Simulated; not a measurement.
System: SiNi₂, space group P6_3/mmc (No. 194).

The given structure:
```
Si Ni
1.0
     3.86850    0.00000    0.00000
    -1.93420    3.35020    0.00000
     0.00000    0.00000    4.91700
Si Ni
2 4
Cartesian
  0.0000 2.2335 3.6877
  1.9343 1.1167 1.2292
  0.0000 0.0000 0.0000
  0.0000 0.0000 2.4585
  0.0000 2.2335 1.2292
  1.9343 1.1167 3.6877
```

How it was computed, with an electronic-structure code: volume, enthalpy and cell of a crystal along a series of hydrostatic pressures at zero temperature, keeping its symmetry; changes are against the given cell; the k mesh follows the cell and the gap; plane waves with PAW datasets, Γ-centred k mesh. Level: PBEsol, no spin polarisation.

wave cutoff 420 eV; occupations Gaussian; k mesh at zero pressure 12×12×8; smearing width at zero pressure 0.1 eV.

The change of b equals the change of a.

Describe the result: the volume change, change of a and change of c against applied pressure. The applied pressure takes the values −3, 0, 3, 8, 15, 30, 60 GPa.

The volume change falls from 1.37 % at applied pressure −3 GPa to −16.19 % at 60 GPa. The change of a falls from 0.40 % at applied pressure −3 GPa to −5.21 % at 60 GPa. The change of c falls from 0.56 % at applied pressure −3 GPa to −6.72 % at 60 GPa. The solid is metallic at every point.

```json
{"applied pressure (GPa)": "-3", "volume change (%)": "1.37", "change of a (%)": "0.40", "change of c (%)": "0.56"}
{"applied pressure (GPa)": "0", "volume change (%)": "0.00", "change of a (%)": "0.00", "change of c (%)": "0.00"}
{"applied pressure (GPa)": "3", "volume change (%)": "-1.30", "change of a (%)": "-0.39", "change of c (%)": "-0.53"}
{"applied pressure (GPa)": "8", "volume change (%)": "-3.24", "change of a (%)": "-0.96", "change of c (%)": "-1.35"}
{"applied pressure (GPa)": "15", "volume change (%)": "-5.64", "change of a (%)": "-1.70", "change of c (%)": "-2.34"}
{"applied pressure (GPa)": "30", "volume change (%)": "-9.90", "change of a (%)": "-3.07", "change of c (%)": "-4.10"}
{"applied pressure (GPa)": "60", "volume change (%)": "-16.19", "change of a (%)": "-5.21", "change of c (%)": "-6.72"}
```

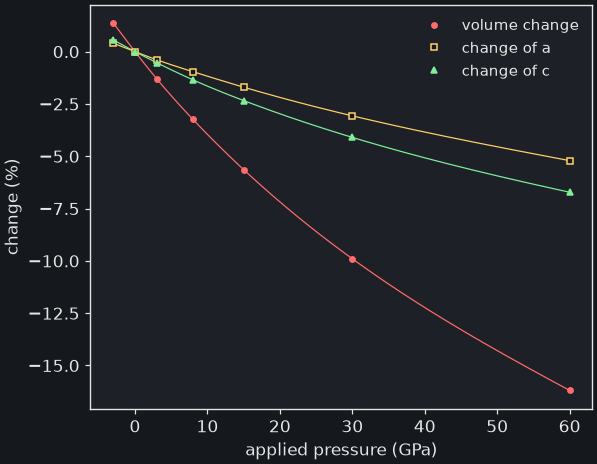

Caveats: no spin polarisation, a magnetic state may lie lower.

Time and hardware: 7 timed runs behind this (inputs of 6 atoms) took 50 to 70 s of wall time each (median 52 s), on one thread of Arm Neoverse V2. Among them: PBEsol cell relaxation, 70 s. Launch command: `dft run input.yaml --threads 1 --pin off --max-ram 2560MiB --backend cpu --events-out ev --progress --plain --runs-dir out`. The hosts were shared with other jobs. The program was a development build.
